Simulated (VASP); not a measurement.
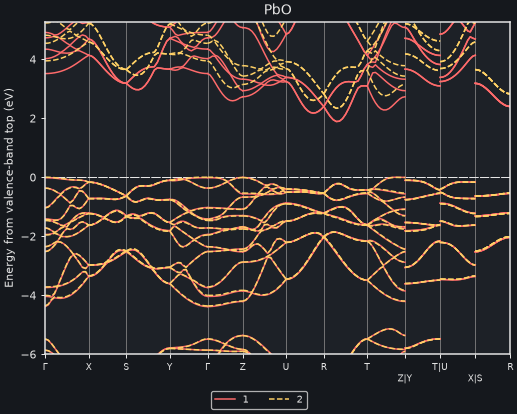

Band structures of PbO, space group Pbcm (No. 57), 8 atoms in the cell (a = 5.88 Å, b = 5.48 Å, c = 4.74 Å, α = 90.00°, β = 90.00°, γ = 90.00°), by two methods on the same cell. Each is counted from its own valence-band top.

Which curve is which? The methods: PBEsol, r2SCAN.

Answer. 1 is PBEsol; 2 is r2SCAN. PBEsol gives a gap of 1.89 eV along the path and r2SCAN gives a gap of 2.34 eV along the path.

Settings. PBEsol: VASP PAW PBE potentials, release 64 (Pb_d, O), no spin polarisation, no spin-orbit coupling, 6×6×6 k mesh, 520 eV cutoff, Gaussian smearing of 0.02 eV (VASP 6.6.1). r2SCAN: VASP PAW PBE potentials, release 64 (Pb_d, O), no spin polarisation, no spin-orbit coupling, 6×6×6 k mesh, 520 eV cutoff, Gaussian smearing of 0.02 eV (VASP).

In reduced coordinates of the cell that was run, X is (0, 0, −0.5), S is (0, −0.5, −0.5), Y is (0, −0.5, 0), Z is (−0.5, 0, 0), U is (−0.5, 0, −0.5), R is (−0.5, −0.5, −0.5) and T is (−0.5, −0.5, 0). The PAW data sets were made with another functional. Spin-orbit coupling is left out, which matters for Pb.

Wall-clock times with 8 atoms in the input: PBEsol band structure, 4.6 min; r2SCAN band structure, 15 min. They ran on 2 MPI ranks of Intel Xeon Platinum 8559C (Emerald Rapids). Launch command: `mpirun -np 2 vasp_std > vasp.out`. The times give a sense of scale, and aren't a controlled comparison. The hosts were shared, so the times are rough.
